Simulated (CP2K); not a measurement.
Geometry relaxation of BaTiO$_{3}$ (part 1 of 4)

The run: geometry relaxation of BaTiO$_{3}$ (5 atoms in the cell). Method and program: DFT, PBE, Gaussian and plane waves, basis SZV-MOLOPT-SR-GTH, GTH potentials (CP2K 2026.2).

The structure derives from an entry of the Crystallography Open Database. The geometry comes from this level: r2SCAN.

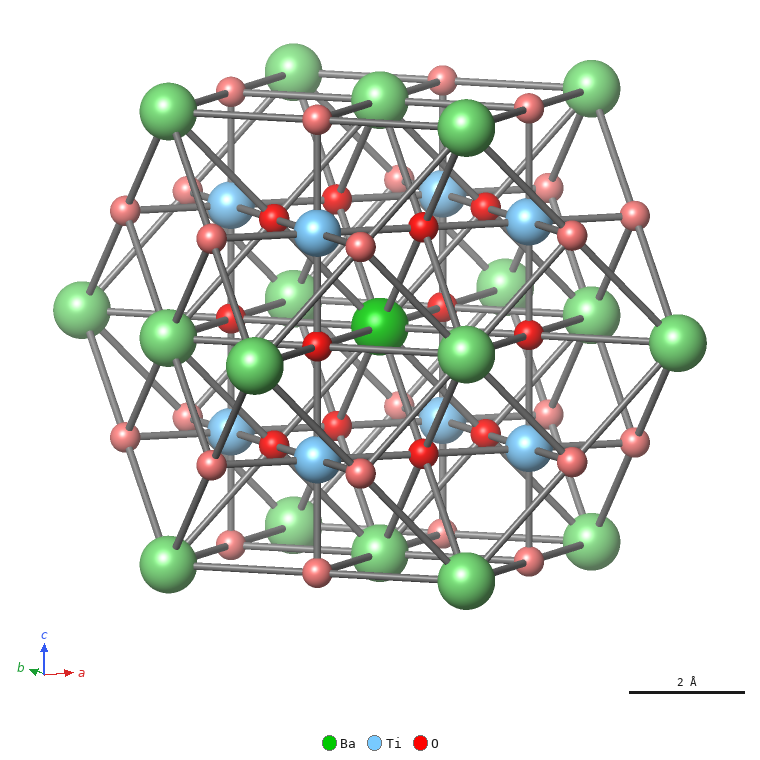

Fig. 1: The structure as given in the input (ball-and-stick view of the cell of the calculation, seen slightly off an axis; neighbours outside the cell are drawn fainter).

**Input file**
```
&GLOBAL
 PROJECT run
 RUN_TYPE CELL_OPT
 PRINT_LEVEL LOW
&END GLOBAL
&MOTION
 &CELL_OPT
  OPTIMIZER BFGS
  KEEP_SPACE_GROUP T
  KEEP_SYMMETRY F
  EXTERNAL_PRESSURE [bar] 0.0
  PRESSURE_TOLERANCE [bar] 300
  MAX_FORCE 3e-4
  MAX_ITER 30
 &END CELL_OPT
 &PRINT
  &CELL
  &END CELL
  &FORCES
  &END FORCES
  &STRESS
  &END STRESS
 &END PRINT
&END MOTION
&FORCE_EVAL
 METHOD QS
 STRESS_TENSOR ANALYTICAL
 &DFT
  BASIS_SET_FILE_NAME BASIS_MOLOPT
  POTENTIAL_FILE_NAME GTH_POTENTIALS
  &QS
   EXTRAPOLATION USE_GUESS
  &END QS
  &MGRID
   CUTOFF 400
   REL_CUTOFF 50
  &END MGRID
  &XC
   &XC_FUNCTIONAL PBE
   &END XC_FUNCTIONAL
  &END XC
  &KPOINTS
   SCHEME MONKHORST-PACK 5 5 5
   SYMMETRY F
   FULL_GRID F
  &END KPOINTS
  &SCF
   ADDED_MOS 11
   EPS_SCF 1e-6
   MAX_SCF 80
   &DIAGONALIZATION
   &END DIAGONALIZATION
   &MIXING
    METHOD BROYDEN_MIXING
    ALPHA 0.3
   &END MIXING
   &SMEAR
    METHOD FERMI_DIRAC
    ELECTRONIC_TEMPERATURE [K] 232
   &END SMEAR
   &PRINT
    &ITERATION_INFO
    &END ITERATION_INFO
   &END PRINT
  &END SCF
 &END DFT
 &SUBSYS
  &CELL
   A 3.99409596 0.00000000 0.00000000
   B 0.00000000 3.99409596 0.00000000
   C -0.00000000 0.00000000 3.99409596
  &END CELL
  &COORD
   SCALED
   Ba 0.50000000 0.50000000 0.50000000
   Ti -0.00000000 0.00000000 -0.00000000
   O 0.50000000 0.00000000 -0.00000000
   O 0.00000000 0.50000000 -0.00000000
   O 0.00000000 0.00000000 0.50000000
  &END COORD
  &KIND Ba
   BASIS_SET SZV-MOLOPT-SR-GTH
   POTENTIAL GTH-PBE
  &END KIND
  &KIND Ti
   BASIS_SET SZV-MOLOPT-SR-GTH
   POTENTIAL GTH-PBE
  &END KIND
  &KIND O
   BASIS_SET SZV-MOLOPT-SR-GTH
   POTENTIAL GTH-PBE
  &END KIND
 &END SUBSYS
 &PRINT
  &STRESS_TENSOR
  &END STRESS_TENSOR
  &FORCES
  &END FORCES
 &END PRINT
&END FORCE_EVAL
```

Machine: 2 threads of Intel Xeon @ 2.50GHz (Skylake/Cascade Lake), 189 GiB of memory available, shared host.

Launched with:
```bash
cp2k.psmp -i run.inp
```

**The program's output**
```
CP2K| version string:                                       CP2K version 2026.2
 CP2K|            td4 dftd4_v4_2 s_dftd3 mctc-lib tblite sirius libvori libbqb l
 CP2K|            libvdwxc hdf5 trexio greenx
 CP2K| Input file name                                                   run.inp

 GLOBAL| Force Environment number                                              1
 GLOBAL| Cholesky decomposition library                                ScaLAPACK
 GLOBAL| Direct generalized diagonalization requested                          F
 GLOBAL| Matrix multiplication library                                 ScaLAPACK

 GENERATE|  Preliminary Number of Bonds generated:                             0
 GENERATE|  Achieved consistency in connectivity generation.

 *******************************************************************************
 *******************************************************************************
 **                                                                           **
 **     #####                         ##              ##                      **
 **    ##   ##            ##          ##              ##                      **
 **   ##     ##                       ##            ######                    **
 **   ##     ##  ##   ##  ##   #####  ##  ##   ####   ##    #####    #####    **
 **   ##     ##  ##   ##  ##  ##      ## ##   ##      ##   ##   ##  ##   ##   **
 **   ##  ## ##  ##   ##  ##  ##      ####     ###    ##   ######   ######    **
 **    ##  ###   ##   ##  ##  ##      ## ##      ##   ##   ##       ##        **
 **     #######   #####   ##   #####  ##  ##  ####    ##    #####   ##        **
 **           ##                                                    ##        **
 **                                                                           **
 **                                                ... make the atoms dance   **
 **                                                                           **
 **                      J. Chem. Phys. 152, 194103 (2020)                    **
 **                                                                           **
 *******************************************************************************

 *** available. The full set of unoccupied MOs will be used. Use           ***
 *** 'ADDED_MOS -1' to always use all available MOs and to get rid of this ***
 *** warning.                                                              ***

 TOTAL NUMBERS AND MAXIMUM NUMBERS

  Total number of            - Atomic kinds:                                   3
                             - Atoms:                                          5
                             - Shell sets:                                     5
                             - Shells:                                        13
                             - Primitive Cartesian functions:                 27
                             - Cartesian basis functions:                     28
                             - Spherical basis functions:                     27

  Maximum angular momentum of- Orbital basis functions:                        2
                             - Local part of the GTH pseudopotential:          2
                             - Non-local part of the GTH pseudopotential:      3

 SCF PARAMETERS         Density guess:                                    ATOMIC
                        --------------------------------------------------------
                        max_scf:                                              80
                        max_scf_history:                                       0
                        max_diis:                                              4
                        --------------------------------------------------------
                        eps_scf:                                        1.00E-06
                        eps_scf_history:                                0.00E+00
                        eps_diis:                                       1.00E-01
                        eps_eigval:                                     1.00E-05
                        --------------------------------------------------------
                        level_shift [a.u.]:                             0.000000
                        added MOs                                         7    0
                        --------------------------------------------------------
                        Mixing method:                            BROYDEN_MIXING
                                                charge density mixing in g-space
                        --------------------------------------------------------
                        Smear method:                                FERMI_DIRAC
                        Electronic temperature [K]:                        232.0
                        Electronic temperature [a.u.]:                  7.35E-04
                        Accuracy threshold:                             1.00E-10
                        --------------------------------------------------------
                        No outer SCF

 CELL_OPT| Pressure tolerance [bar]:                                       300.0
 CELL_OPT| Keep volume of cell:                                               NO
 CELL_OPT| Keep angles between the cell vectors:                              NO
 CELL_OPT| Keep cell symmetry:                                                NO
 CELL_OPT| Constraint:                                                      NONE

 BFGS| Use rational function optimization for step estimation:                NO
 BFGS| Use model Hessian for initial guess:                                   NO
 BFGS| Restart Hessian:                                                       NO
 BFGS| Trust radius:                                                       0.472

 -------------------------------------------------------------------------------
 ----                   SPACE GROUP SYMMETRY INFORMATION                    ----
 -------------------------------------------------------------------------------
 SPGR| SPACE GROUP NUMBER:                                                   221
 SPGR| INTERNATIONAL SYMBOL:                                               Pm-3m
 SPGR| POINT GROUP SYMBOL:                                                  m-3m
 SPGR| SCHOENFLIES SYMBOL:                                                  Oh^1
 SPGR| NUMBER OF SYMMETRY OPERATIONS:                                         48
 SPGR| NUMBER OF UNIQUE ROTATIONS:                                            48
 SPGR| NUMBER OF REDUCED SYMMETRY OPERATIONS:                                 48
 SPGR| NUMBER OF PARTICLES AND SYMMETRIZED PARTICLES:                  5       5
 SPGR| NUMBER OF ATOMS AND SYMMETRIZED ATOMS:                          5       5
 SPGR| NUMBER OF SHELLS AND SYMMETRIZED SHELLS:                        0       0

 *******************************************************************************
 ***                     STARTING   CELL   OPTIMIZATION                      ***
 ***                                   BFGS                                  ***
 *******************************************************************************

 CELL| Volume [angstrom^3]:                                            63.717024
 CELL| Vector a [angstrom]:       3.994     0.000     0.000   |a| =     3.994096
 CELL| Vector b [angstrom]:       0.000     3.994     0.000   |b| =     3.994096
 CELL| Vector c [angstrom]:       0.000     0.000     3.994   |c| =     3.994096
 CELL| Angle (b,c), alpha [degree]:                                    90.000000
 CELL| Angle (a,c), beta  [degree]:                                    90.000000
 CELL| Angle (a,b), gamma [degree]:                                    90.000000
 CELL| Numerically orthorhombic:                                             YES
 CELL| Periodicity                                                           XYZ

 Extrapolation method: initial_guess

 Number of electrons:                                                         40
 Number of occupied orbitals:                                                 20
 Number of molecular orbitals:                                                27

 Number of orbital functions:                                                 27
 Number of independent orbital functions:                                     27

 SCF WAVEFUNCTION OPTIMIZATION

  ------------------------------------------------------------------------------
     1 NoMix/Diag. 0.30E+00    1.0     1.94074948      -132.6305284268 -1.33E+02
     2 Broy./Diag. 0.30E+00    1.3     0.30357875      -128.4412867334  4.19E+00
     3 Broy./Diag. 0.30E+00    1.3     0.05496786      -130.1076780765 -1.67E+00
     4 Broy./Diag. 0.30E+00    1.3     0.13236656      -131.8339847645 -1.73E+00
     5 Broy./Diag. 0.30E+00    1.3     0.07190950      -131.9979608742 -1.64E-01
     6 Broy./Diag. 0.30E+00    1.5     0.00111818      -131.9163130602  8.16E-02
     7 Broy./Diag. 0.30E+00    1.4     0.01396857      -131.8221650892  9.41E-02
     8 Broy./Diag. 0.30E+00    1.3     0.00067191      -131.8163894271  5.78E-03
     9 Broy./Diag. 0.30E+00    1.2     0.00019092      -131.8158385183  5.51E-04
    10 Broy./Diag. 0.30E+00    1.2     0.00014443      -131.8159969809 -1.58E-04
    11 Broy./Diag. 0.30E+00    1.3     0.00000964      -131.8159443228  5.27E-05
    12 Broy./Diag. 0.30E+00    1.2     0.00000219      -131.8158891960  5.51E-05
    13 Broy./Diag. 0.30E+00    1.4     0.00000150      -131.8158748706  1.43E-05
    14 Broy./Diag. 0.30E+00    1.3     0.00000004      -131.8158756532 -7.83E-07

  *** SCF run converged in    14 steps ***

  Electronic density on regular grids:        -39.9999999992        0.0000000008
  Core density on regular grids:               39.9999999978       -0.0000000022
  Total charge density on r-space grids:       -0.0000000014
  Total charge density g-space grids:          -0.0000000014

  Overlap energy of the core charge distribution:               0.00000000000001
  Self energy of the core charge distribution:               -283.71747647941447
  Core Hamiltonian energy:                                     76.77698140757684
  Hartree energy:                                              97.49229195567145
  Exchange-correlation energy:                                -22.36767253707628
  Electronic entropic energy:                                  -0.00000000000000
  Fermi energy:                                                 0.45321609816211

  Total energy:                                              -131.81587565324247
  Total energy (extrapolated to T->0):                       -131.81587565324247

 ENERGY| Total FORCE_EVAL ( QS ) energy [hartree]           -131.815873700405035

 FORCES| Atomic forces [hartree/bohr]
 FORCES|   Atom     x               y               z               |f|
 FORCES|      1  7.45403795E-11  7.45485944E-11  7.45525183E-11   1.29119476E-10
 FORCES|      2  1.57908757E-09  1.57841216E-09  1.57874385E-09   2.73447155E-09
 FORCES|      3  5.04734800E-10  1.37433922E-11  1.37693964E-11   5.05109588E-10
 FORCES|      4  1.34679521E-11  5.04842471E-10  1.34403905E-11   5.05200901E-10
 FORCES|      5  1.34608345E-11  1.37405455E-11  5.04791344E-10   5.05157696E-10
 FORCES| Sum     2.18529154E-09  2.18528717E-09  2.18529750E-09
 FORCES| Total atomic force                                       3.78503689E-09

 STRESS| Analytical stress tensor [bar]
 STRESS|                        x                   y                   z
 STRESS|      x        1.60430620148E+05   7.89138954358E-04   7.89137677121E-04
 STRESS|      y        7.89138954358E-04   1.60430612241E+05   7.89139063455E-04
 STRESS|      z        7.89137677121E-04   7.89139063455E-04   1.60430583509E+05
 STRESS| 1/3 Trace                                             1.60430605299E+05
 STRESS| Determinant                                           4.12915956887E+15

 STRESS| Eigenvectors and eigenvalues of the analytical stress tensor [bar]
 STRESS|                        1                   2                   3
 STRESS| Eigenvalues   1.60430583471E+05   1.60430612181E+05   1.60430620246E+05
 STRESS|      x          -0.020926420244     -0.100951660498      0.994671225671
 STRESS|      y          -0.026839560295      0.994587251173      0.100378472827
 STRESS|      z           0.999420693672      0.024595976230      0.023522648966

 SPGR STRESS| Symmetrized stress tensor [GPa]
 SPGR STRESS|                        x                   y                   z
 SPGR STRESS|      x        1.60430605299E+01  -4.95127151185E-25  -4.95127151185E-25
 SPGR STRESS|      y       -4.95127151185E-25   1.60430605299E+01  -4.95127151185E-25
 SPGR STRESS|      z       -4.95127151185E-25  -4.95127151185E-25   1.60430605299E+01
 SPGR STRESS| 1/3 Trace                                             1.60430605299E+01
 SPGR STRESS| Determinant                                           4.12915956887E+03

 SPGR STRESS| Eigenvectors and eigenvalues of the symmetrized stress tensor [GPa]
 SPGR STRESS|                        1                   2                   3
 SPGR STRESS| Eigenvalues   1.60430605299E+01   1.60430605299E+01   1.60430605299E+01
 SPGR STRESS|      x           0.000000000000      1.000000000000      0.000000000000
 SPGR STRESS|      y           1.000000000000      0.000000000000      0.000000000000
 SPGR STRESS|      z           0.000000000000      0.000000000000      1.000000000000
```

The PBE relaxation behind this (5 atoms in its input) needed 2.5 min (wall time) on 2 threads of Intel Xeon at 2.5 GHz (Skylake/Cascade Lake). The machine was shared with other jobs, which can slow a run.
